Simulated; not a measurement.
YSi₂Os₂: several calculations on one system

**1. Relaxation**

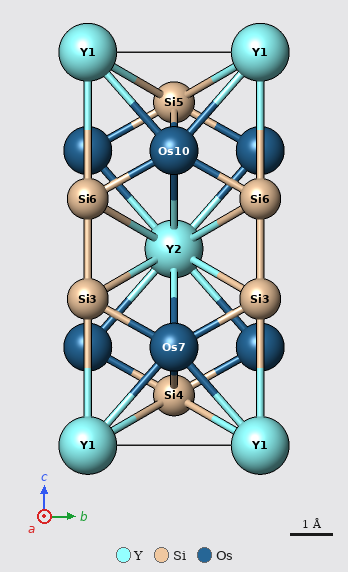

Starting structure of crystalline YSi2Os2 (set up in I4/mmm). Style: ball-and-stick. Shown: the cell of the calculation, along the a axis.

Case: biaxial strain in the a-b plane of +1.5 %; c and atoms relaxed.

All numbers below come from DFT PBEsol, scalar-relativistic, plane waves, PAW.

Input file:
```yaml
crystal:
  lattice:
    - [4.1888488301, 0.0, 0.0]
    - [0.0, 4.1888488301, 0.0]
    - [0.0, 0.0, 9.5511304529]
  atoms:
    - { symbol: "Y", position: [0.0, 0.0, 0.0] }
    - { symbol: "Y", position: [0.5, 0.5, 0.5] }
    - { symbol: Si, position: [0.0, 0.0, 0.3726912548] }
    - { symbol: Si, position: [0.5, 0.5, 0.1273087452] }
    - { symbol: Si, position: [0.5, 0.5, 0.8726912548] }
    - { symbol: Si, position: [0.0, 0.0, 0.6273087452] }
    - { symbol: Os, position: [0.0, 0.5, 0.25] }
    - { symbol: Os, position: [0.5, 0.0, 0.25] }
    - { symbol: Os, position: [0.5, 0.0, 0.75] }
    - { symbol: Os, position: [0.0, 0.5, 0.75] }
basis:
  ecutwfc: 420
kpoints:
  mp_grid: { grid: [10, 10, 4] }
hamiltonian:
  xc: pbesol
scf:
  occupations: { method: gaussian, width: 0.1 }
output:
  forces: true
  stress: true
  eigenvalues: true
relax:
  adjacent_minimum: "off"
  f_tol: 0.008
  max_steps: 40
  cell: { stress_tol: 0.015, fix: [a, b, gamma] }
```

Run as
```bash
dft run input.yaml --threads 1 --pin off --max-ram 2560MiB --backend cpu --events-out ev --progress --plain --runs-dir out
```

What does the optimiser find from here?

Answer. The energy falls by 1.9 meV per atom in 3 accepted moves (4 points after the start). Largest force component: 0.37 eV/Å at the start, 0.00031 eV/Å at the end. Pressure: −4.49 GPa at the start and −2.84 GPa at the end. The SCF was repeated once at an unchanged geometry on a basis and grid sized afresh for the cell, which shifted the energy by less than 0.05 meV per atom at most. The largest moves relative to the cell, 0.020 Å, are those of Si3, Si4, Si5 and Si6. Si4 goes along +c. Y and Os stay in place. Cell: a = b unchanged at 4.189 Å, c 9.551 → 9.501 Å (−0.5 %). Volume −0.5 %. Near-neighbour distances that change, for instance: Y1–Si3 3.560 → 3.521 Å, Si3–Si6 2.432 → 2.459 Å, Si3–Os7 2.400 → 2.387 Å, Y1–Os10 3.176 → 3.167 Å. The space group stays I4/mmm (No. 139).

Step by step:

| step | E − E(0), meV/atom | largest force component, eV/Å | pressure, GPa | volume, Å³/atom | note |
| --- | --- | --- | --- | --- | --- |
| 0 | 0.00 | 0.3736 | -4.49 | 16.759 |  |
| 1 | -1.71 | 0.0902 | -2.54 | 16.624 |  |
| 2 | -1.82 | 0.0507 | -3.00 | 16.697 |  |
| 3 | -1.89 | 0.0003 | -2.84 | 16.670 |  |
| 4 | -1.87 | 0.0003 | -2.84 | 16.670 | same geometry, new basis |

**2. Relaxation**

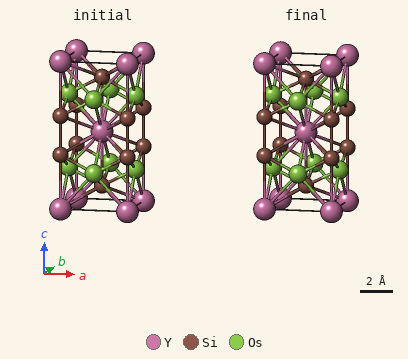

The structure of a crystal of YSi₂Os₂ (set up in I4/mmm) before (left) and after (right) a relaxation, at one scale.

The picture is a ball-and-stick view of the cell of the calculation, seen slightly off an axis.

Case: biaxial strain in the a-b plane of +4.5 %; c and atoms relaxed.

The calculation used DFT PBEsol, scalar-relativistic, plane waves, PAW.

Input
```yaml
crystal:
  lattice:
    - [4.3126571699, 0.0, 0.0]
    - [0.0, 4.3126571699, 0.0]
    - [0.0, 0.0, 9.3776487696]
  atoms:
    - { symbol: "Y", position: [0.0, 0.0, 0.0] }
    - { symbol: "Y", position: [0.5, 0.5, 0.5] }
    - { symbol: Si, position: [0.0, 0.0, 0.3682850142] }
    - { symbol: Si, position: [0.5, 0.5, 0.1317149858] }
    - { symbol: Si, position: [0.5, 0.5, 0.8682850142] }
    - { symbol: Si, position: [0.0, 0.0, 0.6317149858] }
    - { symbol: Os, position: [0.0, 0.5, 0.25] }
    - { symbol: Os, position: [0.5, 0.0, 0.25] }
    - { symbol: Os, position: [0.5, 0.0, 0.75] }
    - { symbol: Os, position: [0.0, 0.5, 0.75] }
basis:
  ecutwfc: 420
kpoints:
  mp_grid: { grid: [10, 10, 4] }
hamiltonian:
  xc: pbesol
scf:
  occupations: { method: gaussian, width: 0.1 }
output:
  forces: true
  stress: true
  eigenvalues: true
relax:
  adjacent_minimum: "off"
  f_tol: 0.008
  max_steps: 40
  cell: { stress_tol: 0.015, fix: [a, b, gamma] }
```

Launched with:
```bash
dft run input.yaml --threads 1 --pin off --max-ram 2560MiB --backend cpu --events-out ev --progress --plain --runs-dir out
```

What changed between the two?

Answer. After 4 accepted moves (5 points after the start) the energy has fallen by 3.9 meV per atom. The largest force component goes from 0.34 to 0.00013 eV/Å. The pressure goes from −10.53 to −8.06 GPa. The SCF was repeated once at an unchanged geometry on a basis and grid sized afresh for the cell, which shifted the energy by less than 0.05 meV per atom at most. The largest moves relative to the cell, 0.015 Å, are those of Si3, Si4, Si5 and Si6. Si6 goes along +c. Os and Y stay in place. The volume changes by −1.4 %, with a = b unchanged at 4.313 Å, c 9.378 → 9.246 Å (−1.4 %). Some distances before and after: Y1–Si3 3.454 → 3.391 Å, Y1–Os10 3.185 → 3.161 Å, Si3–Os7 2.425 → 2.411 Å, Si3–Si6 2.470 → 2.465 Å. The space group stays I4/mmm (No. 139).

**3. A change**

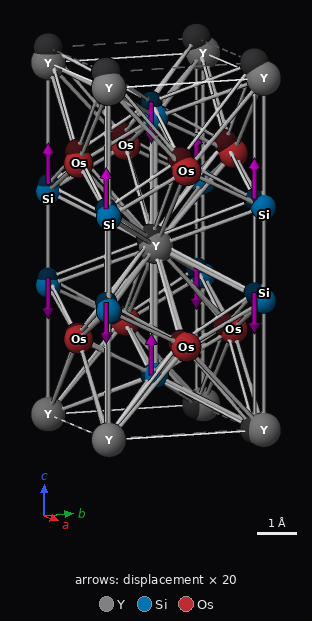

Crystalline YSi2Os2 (set up in I4/mmm), drawn pale, and a changed version of it, drawn solid. The purple arrows show how the atoms are displaced (without the part that the change of the cell carries along), magnified 20 times. The picture is a ball-and-stick view of the cell of the calculation, seen slightly off an axis.

These are results of DFT PBEsol, scalar-relativistic, plane waves, PAW, not measurements. Settings: plane-wave cutoff 420 eV; k-point mesh 10 × 10 × 4; occupations gaussian; smearing width 0.1 eV; no spin polarisation.

### What was done to the structure, and with what result?

Biaxial strain in the a–b plane, +4.5 %, is applied. The c axis and the atoms are relaxed. It costs 56.4 meV per atom. The pressure goes from 0.0 to −8.1 GPa. The principal stresses (compression positive) are 0.0 GPa along c and −12.1 GPa across it. The volume changes by +4.8 %, with a = b 4.127 → 4.313 Å (+4.5 %), c 9.638 → 9.246 Å (−4.1 %). The largest moves relative to the cell, 0.055 Å, are those of Si atoms. Y and Os stay in place. Some distances before and after: Si–Y 3.592 → 3.391 Å, Si–Y 3.166 → 3.289 Å, Os–Si 2.378 → 2.411 Å, Os–Y 3.172 → 3.161 Å. The space group stays I4/mmm (No. 139).

Wall-clock times with 10 atoms in the input, where recorded: PBEsol single point, 30 s; PBEsol cell relaxation (2 runs), 2.9 to 3.7 min each. They ran on one thread of Arm Neoverse V2. Each time covers all that its run computed. The hosts were shared with other jobs. The program was a development build.
